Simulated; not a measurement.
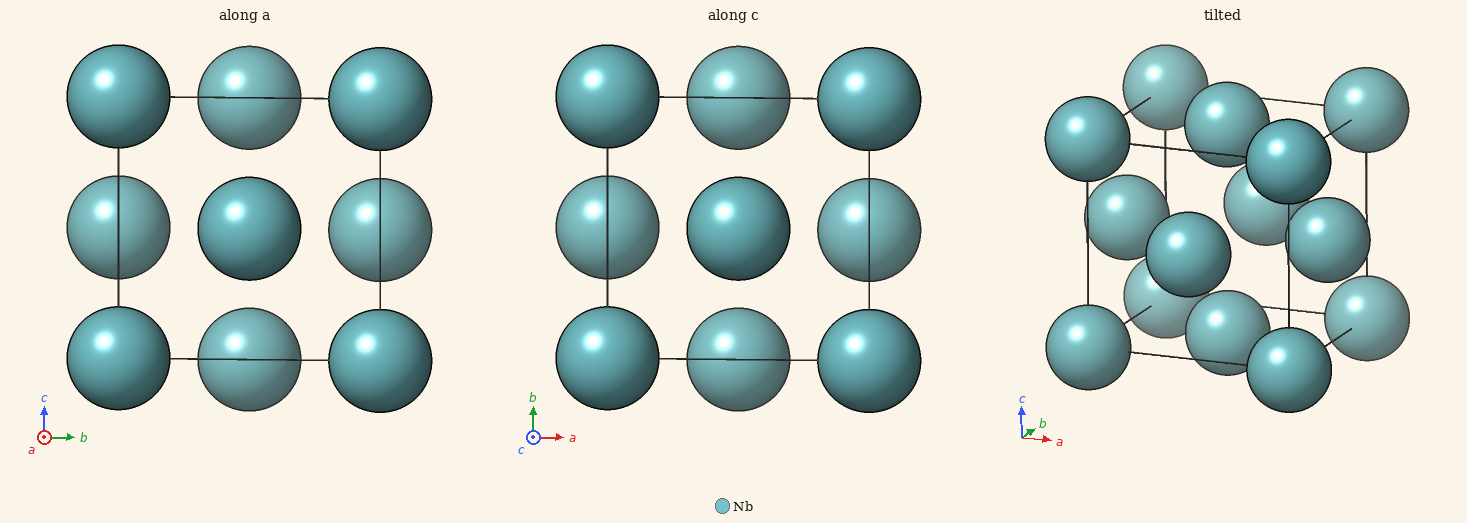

Spheres-only model, viewed along the a axis, along the c axis and slightly off an axis. Lines trace the edges of the drawn cell (a repeat of the simulation cell).

Cell constants: a = 4.23 Å, b = 4.23 Å, c = 4.23 Å, α = 90.57°, β = 90.57°, γ = 90.57°.

> Give the number of atoms in the outlined cell.

4 (niobium), counting shared atoms by their share.

> What pseudo-symmetry does the cell have?

Strictly the space group is R-3m (No. 166, within 0.01 Å). It is a distorted form of a face-centred cubic structure, space group Fm-3m (No. 225) within 0.25 Å: face-centred cubic (Cu type).

The initial geometry was a structure as deposited in the Crystallography Open Database. The cell was then strained or its atoms displaced on purpose. It was run through an electronic-structure code as a DFT input.

At this level of theory the cell isn't at rest (stretched, at -10 GPa), so its distances can differ from those at equilibrium, the more so the softer the solid.

Run time: the run behind this took 3.3 s of wall time on one thread of Intel Xeon Platinum 8488C (Sapphire Rapids), with a peak memory of 0.41 GiB. The host was shared, and the program was a development build.
